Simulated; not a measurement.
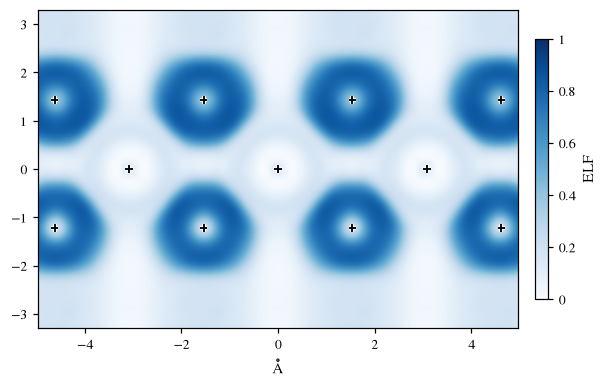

The electron localisation function on a plane through atoms (crosses mark nuclei in the plane).

Theory: DFT PBE, scalar-relativistic, plane waves, PAW.

Candidates:
A. Te$_{2}$Mo, a = 3.56 Å, b = 3.56 Å, c = 15.20 Å, α = 90.00°, β = 90.00°, γ = 120.00°. Space group P6₃/mmc; computed without spin polarisation.
B. ZrS (interface cell), a = 3.70 Å, b = 5.23 Å, c = 16.50 Å, α = 90.00°, β = 90.00°, γ = 90.00°. 
C. Ga$_{2}$O$_{3}$, a = 12.45 Å, b = 3.08 Å, c = 5.88 Å, α = 90.00°, β = 103.70°, γ = 90.00°. Space group C2/m.

Which candidate gave the map?

Candidate C: Ga$_{2}$O$_{3}$ on the (100) plane of the conventional cell, which holds Ga and O. Ga–O (1.97 Å): the ELF peaks at about 0.85 in the valence shell of O, 0.6 Å from its nucleus, and is about 0.35 at the midpoint. Ga–O (2.11 Å): the ELF peaks at about 0.85 in the valence shell of O, 0.6 Å from its nucleus, and is about 0.25 at the midpoint; no shared electron pair shows on this line.

Wall-clock times: PBE single point (10 atoms), 21 s; PBE cell relaxation (2 runs, 6 to 16 atoms), 44 s to 6.3 min each. They ran on 2 threads of various Arm Neoverse and Intel Xeon processors. The times give a sense of scale, and aren't a controlled comparison. The hosts were shared with other jobs. The program was a development build.
